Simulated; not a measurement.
System: TiAl₃ (space group I4/mmm).

Calculation: third-order Birch-Murnaghan fit to density functional energies at scaled volumes of the given relaxed cell, shape and atoms relaxed at each volume (as far as symmetry leaves them free); energies count from the fitted minimum; plane waves with PAW datasets, Γ-centred k mesh. All runs: no spin polarisation.

- k mesh: 16×16×16
- occupations: Gaussian
- smearing width: 0.1 eV

Settings that differ: r2SCAN: wave cutoff 500 eV; PBE: wave cutoff 420 eV.

What does the calculation give for the energy above the minimum against volume, with one curve for each functional? The cases: r2SCAN; PBE.

The fitted equilibrium volumes, smallest first, are r2SCAN 15.65, PBE 15.93 Å³/atom. The fitted bulk moduli, smallest first, are PBE 106, r2SCAN 115 GPa.

r2SCAN:
| volume (Å³/atom) | energy above the minimum (meV/atom) |
| --- | --- |
| 14.714 | 22.1 |
| 15.184 | 5.2 |
| 15.654 | 0.0 |
| 16.123 | 5.0 |
| 16.593 | 18.6 |

PBE:
| volume (Å³/atom) | energy above the minimum (meV/atom) |
| --- | --- |
| 14.025 | 93.4 |
| 14.503 | 49.7 |
| 14.982 | 20.8 |
| 15.460 | 4.9 |
| 15.938 | 0.0 |
| 16.416 | 4.6 |
| 16.894 | 17.2 |
| 17.532 | 44.8 |

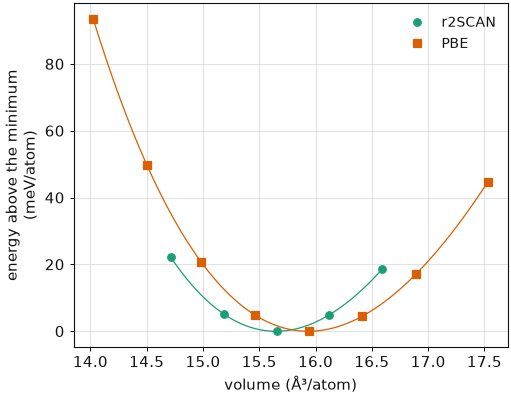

Wall time of the runs with 4 atoms in the input, where recorded: PBE fixed-volume relaxation (7 runs), 38 to 82 s each; PBE cell relaxation, 82 s; r2SCAN fixed-volume relaxation (4 runs), 1.7 to 3 min each; r2SCAN cell relaxation, 2.6 min. They ran on one thread of Arm Neoverse V1 or Arm Neoverse V2. This isn't a like-for-like benchmark. The hosts were shared with other jobs. The program was a development build.
